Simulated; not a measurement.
Consider GeS2.

```xyz
12
Lattice="5.6855 0.0000 0.0000 0.0000 5.6855 0.0000 0.0000 0.0000 9.0110" Properties=species:S:1:pos:R:3 pbc="T T T"
Ge    0.0000    0.0000    0.0000
Ge    2.8428    2.8428    4.5055
Ge    0.0000    2.8428    2.2528
Ge    2.8428    0.0000    6.7583
S     1.2948    1.4214    1.1264
S     4.1376    4.2642    5.6319
S     4.2642    1.5479    3.3791
S     1.4214    4.3907    7.8846
S     1.5479    1.4214    5.6319
S     4.3907    4.2642    1.1264
S     1.4214    4.1376    3.3791
S     4.2642    1.2948    7.8846
```

Space group I-42d.

Method: DFT r2SCAN, scalar-relativistic, plane waves, PAW.

### What can the converged valence pseudo-density and electron localisation function tell about the bonding?

Ge–S (2.23 Å): the density is about 0.73 e/Å³ at the midpoint; the ELF peaks at about 0.85 in the valence shell of S, 0.9 Å from its nucleus, and is about 0.75 at the midpoint.

### Metal or insulator at this level of theory?

It is gapped, with a Kohn–Sham gap of 3.0 eV at the computed k-points, an upper bound to the gap of this method.

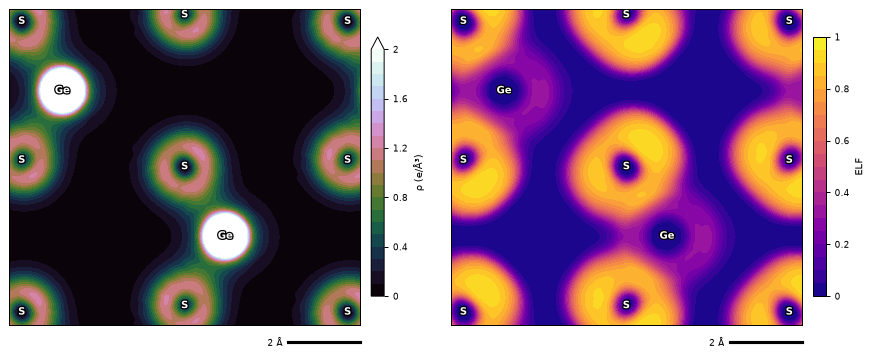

Computed valence pseudo-density and electron localisation function on the (110) plane of the conventional cell, in this order. 

In a PAW calculation such maps are meaningful between the atoms, not at the nuclei.

The r2SCAN cell relaxation behind this (6 atoms in its input) took 2.2 min on one thread of Arm Neoverse V1, with a peak memory of 0.77 GiB. The command was `dft run input.yaml --threads 1 --pin off --max-ram 2560MiB --backend cpu --events-out ev --progress --plain --runs-dir out`. The host was shared, and the program was a development build.
